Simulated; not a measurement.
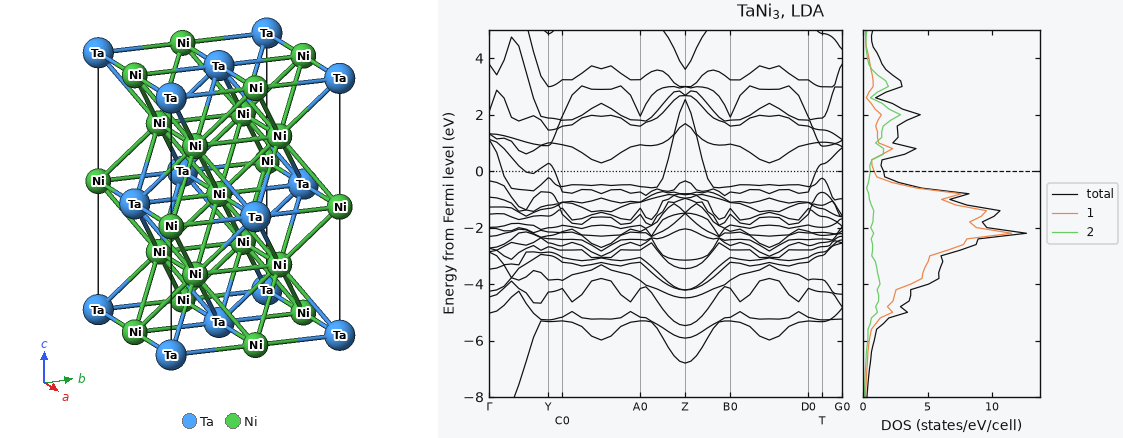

Band structure and density of states, beside the structure. Energies are counted from the Fermi level. The path runs straight from each named point to the next. The partial curves are projected on Löwdin-orthogonalised atomic shells.

Calculation on TaNi3, space group Fmmm, 4 atoms in the cell.

Method: DFT, LDA, PAW with the program's default frozen-core files, scalar-relativistic, no spin polarisation, 13×13×13 k mesh, Fermi-Dirac smearing of 0.03 eV.

The numbered curves are projections. Which is which? The candidates: Ni, Ta.

1 is Ni; 2 is Ta.

Is there a gap at the Fermi level?

A metal: 2 bands cross the Fermi level along this path.

The run has no spin polarisation, so a magnetic state may lie lower. The cell is at −10 GPa in this functional. Spin-orbit coupling is left out, which matters for Ta.

Cost: the run behind this (4 atoms in its input) took 90 s (wall time) on one thread (processor not recorded). The program was a development build.
